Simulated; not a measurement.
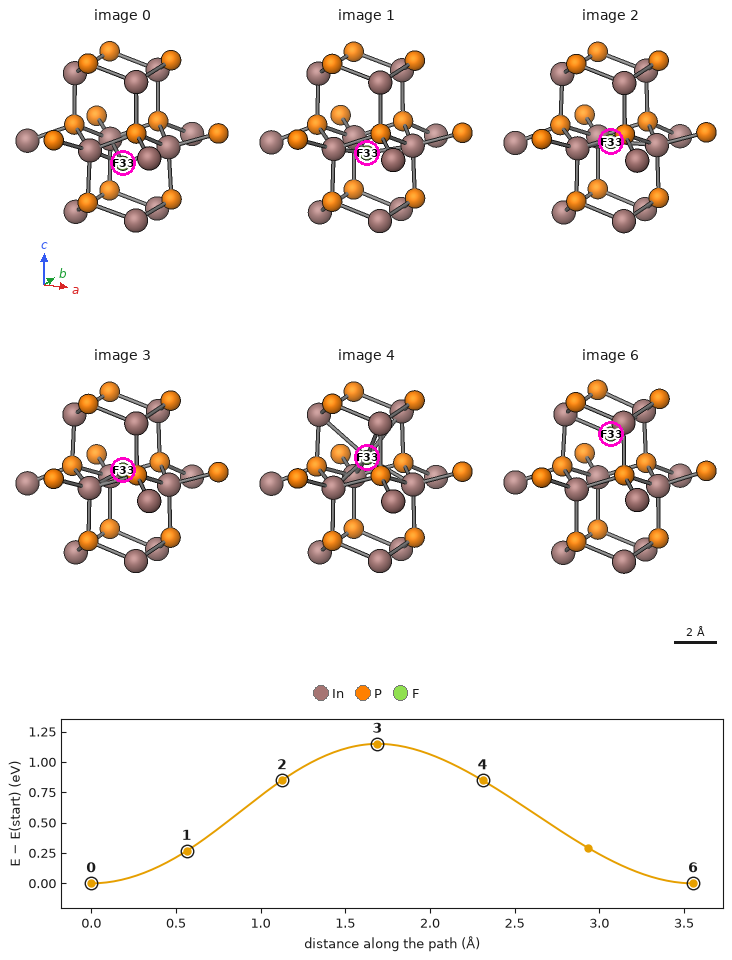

NEB run on a defect cell of composition In$_{16}$P$_{16}$F (cell charge −1) (33 atoms in the cell). Images are numbered from 0 (start) to 6 (end). The picture is a ball-and-stick view of the atoms within 5.3 Å of the middle of the path, seen slightly off an axis. The moving atom is ringed, with any periodic copies. Bonds to atoms that aren't drawn are left out.

Level of theory: DFT PBEsol, scalar-relativistic, plane waves, PAW. Set-up: plane-wave cutoff 420 eV; k-point mesh 2 × 2 × 2; Gaussian smearing 0.02 eV; 5 movable images; climbing image.

Question: Describe the mechanism and the energy profile.

Answer: The barrier is about 1.15 eV in both directions, with image 3 at the top; the ends have the same energy. The F atom travels furthest, 3.41 Å from end to end, along +c, on a straight line. At the highest image its nearest neighbour (In) is 2.39 Å away, against 2.44 Å at the start, and the surrounding atoms stand up to 0.11 Å off the mean of their end positions. The band converged in 6 iterations. The largest component of the band force went from 1 to 0.01 eV/Å. The climbing image converged on the top of the path. Its curvatures weren't checked.

Limits of the set-up: the periodic images lie only 8.3 Å apart, so the values are limited by the cell's size; the cell is charged, on a uniform background, and energies carry no finite-size correction.

The run took 8.8 min on 4 threads of Intel(R) Xeon(R) 6975P-C (Granite Rapids), on a shared host, peak memory 5.8 GiB.
